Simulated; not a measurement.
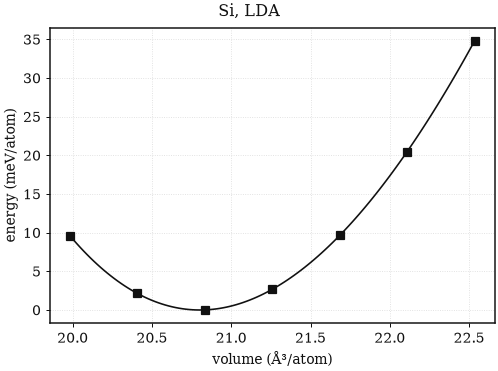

The plot gives the computed energy against volume for Si, space group I4/mmm (No. 139).

Structure:
```
CELL_PARAMETERS angstrom
-3.32544 3.32544 1.92239
3.32544 -3.32544 1.92239
3.32544 3.32544 -1.92239
ATOMIC_POSITIONS crystal
Si 0.82120 0.17880 0.00000
Si 0.17880 0.82120 0.00000
Si 0.82120 0.82120 0.64240
Si 0.17880 0.17880 0.35760
```

How it was computed, with an electronic-structure code: plane-wave DFT, no spin polarisation; energies at scaled volumes of the given cell, shape and fractions fixed, counted from the fit's minimum, third-order Birch-Murnaghan fit. Level: LDA.

| setting | value |
| --- | --- |
| k mesh | 8×8×8 |
| occupations | Fermi–Dirac |
| smearing width | 0.05 eV |
| potentials | built-in PAW |
| wave cutoff | 420 eV |
| density cutoff | 1680 eV |

This calculation gives: equilibrium volume 20.80 Å³/atom and bulk modulus 88.9 GPa.

Now the level changes from LDA to r2SCAN. The second calculation uses wave cutoff 500.0 eV. Predict the effect.

The equilibrium volume rises from 20.80 to 21.28 Å³/atom (+2.3 %) and the bulk modulus hardly changes (88.9 and 89.4 GPa).

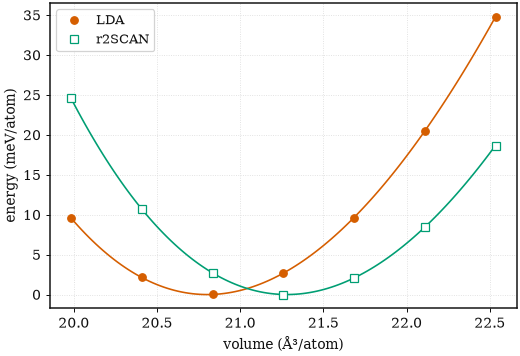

The two results together.

For both, limits of the calculation: the atomic fractions, and in a volume scan the shape, are frozen while scaling, which makes layered, chain and framework solids too stiff.

V0 and the bulk modulus come from third-order Birch–Murnaghan fits.

Wall time of the runs with 4 atoms in the input: LDA single point (7 runs), 3.1 to 4.6 s each; r2SCAN single point (7 runs), 9 to 12 s each; LDA equation of state, 26 s; r2SCAN equation of state, 72 s. They ran on 2 threads of Arm Neoverse N1. This isn't a like-for-like benchmark. The hosts were shared, and the program was a development build.
